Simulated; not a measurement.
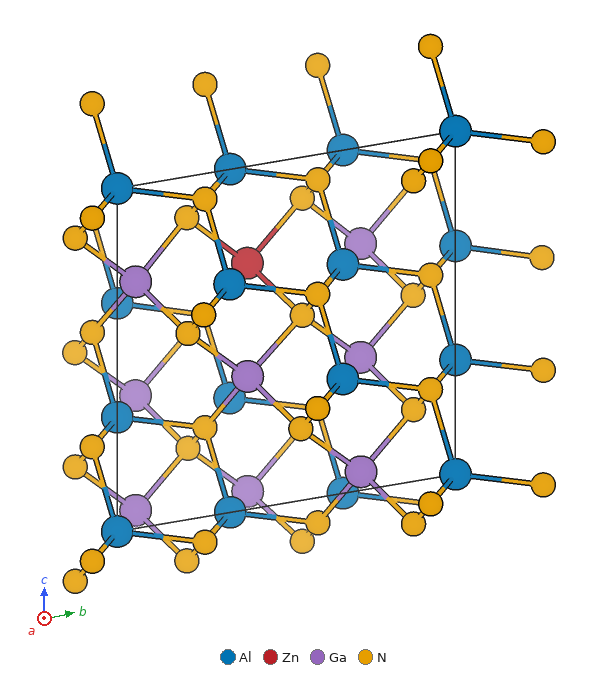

Crystal structure, ball-and-stick style, seen along the a axis. Atoms at the boundary of the simulation cell (the box) are drawn once for each face, edge or corner they touch. Some neighbours outside the box are added.

Edges and angles: a = 7.526 Å, b = 7.526 Å, c = 7.526 Å, α = 78.44°, β = 78.44°, γ = 78.44°.

The composition is Al9ZnGa8N18.

> Which Bravais lattice does it have?

Rhombohedral (trigonal R) lattice; the crystal system is trigonal.

> To which atoms is each Ga bonded?

Each Ga has four N in a tetrahedral arrangement at about 1.9 Å.

> What does the coordination shell of Zn look like?

Four N in a tetrahedral arrangement at about 2.0 Å.

> What is the dimensionality of the bonded network?

The bonds build a three-dimensional framework.

Its origin is a structure listed in the Materials Project, repeated into a supercell with a point defect put in. The atoms were relaxed in a fixed cell with the program, DFT PBE, scalar-relativistic, plane waves, PAW.

Cost: the PBE relaxation behind this (36 atoms in its input) needed 27 s of wall time on 4 threads of Intel Xeon 6975P-C (Granite Rapids), with a peak memory of 1.5 GiB. The host was shared with other jobs. The program was a development build.
